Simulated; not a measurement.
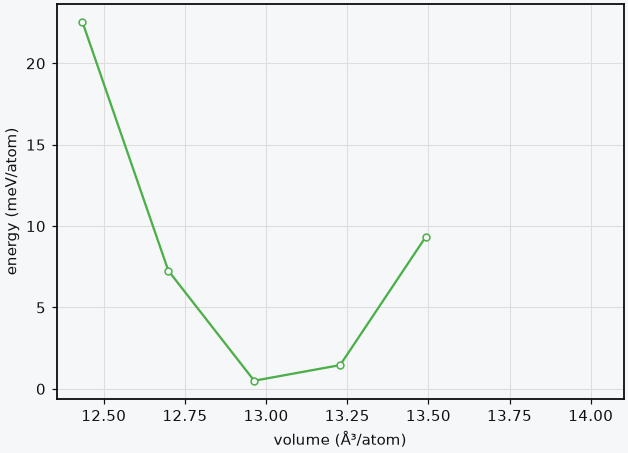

Plotted: energy against volume for ZrC, space group Fm-3m (No. 225).

Cell as given: a = 3.345 Å, b = 3.345 Å, c = 3.345 Å, α = 60.00°, β = 60.00°, γ = 60.00°; 2 atoms.

Computed with an electronic-structure code: plane-wave DFT, no spin polarisation; energies at scaled volumes of the given cell, shape and fractions fixed, counted from the fit's minimum, third-order Birch-Murnaghan fit. Level: PBE.

```
       setting                value
        k mesh             10×10×10
   occupations          Fermi–Dirac
smearing width              0.05 eV
    potentials  PseudoDojo standard
   wave cutoff              1116 eV
density cutoff              4463 eV
```

The points at volume 13.76 Å³/atom and 14.02 Å³/atom are left out of the plot. What values does the calculation give there?

| volume (Å³/atom) | energy (meV/atom) |
| --- | --- |
| 13.76 | 23.55 |
| 14.02 | 43.39 |

The PBE equation of state behind this (2 atoms in its input) took 15 s on 2 threads of Arm Neoverse V1. The host was shared with other jobs. The program was a development build.
